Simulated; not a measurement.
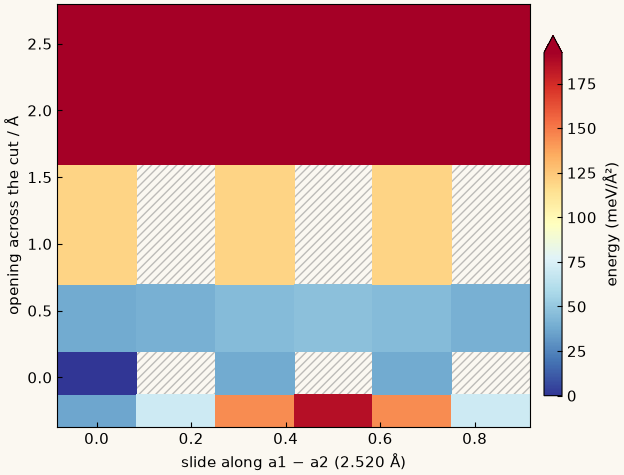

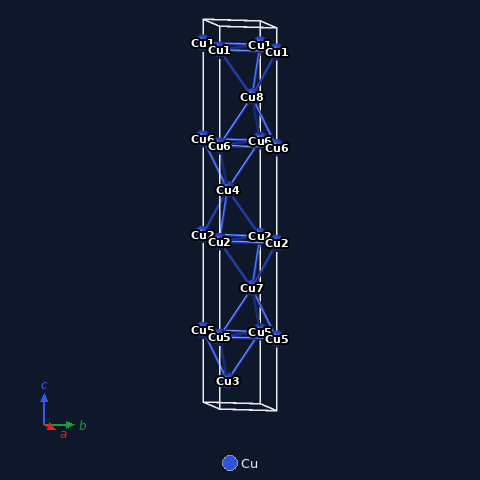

Energy landscape of Cu (P6_3/mmc, No. 194; 8 atoms in the cell). Rigid slide and opening across a plane, one cut a cell; the plane is (0 0 1) of the conventional cell. Coordinates scanned: (1) slide along a1 − a2 (2.520 Å); (2) opening across the cut. Nothing is relaxed (rigid halves). The grid has 6 × 5 points; 16 points were computed and 8 follow by symmetry. At 6 points there is no value. Points are written as (first, second). Energies are in meV/Å², from the lowest grid point. Computed with DFT PBEsol, scalar-relativistic, plane waves, PAW. Settings: cutoff 520 eV, k-mesh 17×17×3 in the order of the run's cell vectors, gaussian smearing 0.15 eV, no spin polarisation.

In the figure: one coloured cell a grid point, one colour for all values above the top of the scale, hatched blanks where no value was computed. The second picture is the structure at the lowest point

Q: What does the map say about the system?

A: The lowest grid point is at (0.000, 0.00 Å). Some other grid points that lie below all their computed neighbours, which need not make them true minima: (0.333, 0.00 Å) (38 meV/Å² higher); (0.667, 0.00 Å) (38 meV/Å² higher). The highest grid point, (0.500, 2.20 Å), lies 192 meV/Å² above the lowest.

Grid values (meV/Å²):

```tsv
second ↓, first →	0/6	1/6	2/6	3/6	4/6	5/6
2.20	192	192	192	192	192	192
1.00	120	–	120	–	120	–
0.40	38	40	45	47	45	40
0.00	0	–	38	–	38	–
−0.25	36	70	145	186	145	70
```

The whole map (16 points run) took 29 min on 4 threads of AMD EPYC 7R43 64-Core Processor (Zen 3), on a shared host.

PAW datasets: the set soft_1.
